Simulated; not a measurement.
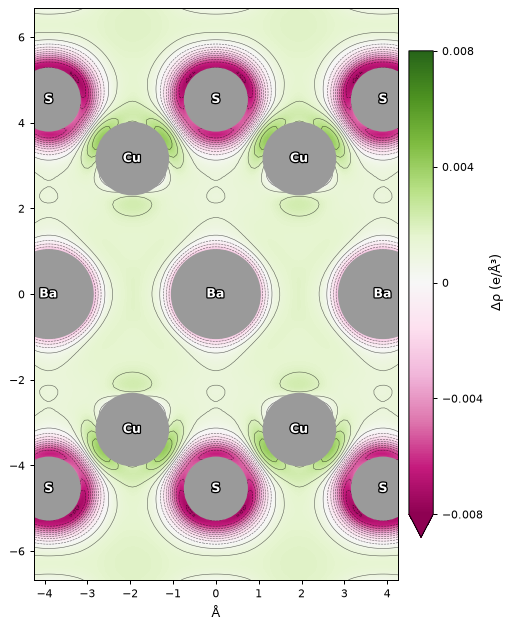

BaCu2S2: difference of two self-consistent densities at the same geometry, ρ(PBEsol) − ρ(PBE), on the (010) plane of the conventional cell. Grey discs cover the cores, where the PAW densities can't be compared. Cores are masked to 1.0 Å (Ba), 0.9 Å (Cu) and 0.7 Å (S).

Space group I4/mmm. The cell comes from a database of computed structures, not from a measurement.

Both runs: unnamed code, scalar-relativistic, plane waves and PAW, same cutoff, k-points and PAW files (made with PBE).

What differs between the two levels of theory?

Against PBE, and outside the masked cores, the largest gain lies at the edge of the masked core of Cu, and the largest loss lies at the edge of the masked core of S.
- Bader charges are Ba +1.37, Cu +0.40 and S −1.09 e with PBE and Ba +1.36, Cu +0.38 and S −1.06 e with PBEsol.
- At this volume the pressure is 1 GPa with PBE and −4 GPa with PBEsol.
- The gap on the mesh is 0.52 eV with PBE and 0.45 eV with PBEsol.

Run times: 40 s (PBEsol) and 43 s (base cell), on 2 threads of Arm Neoverse N1, with other jobs on the host.
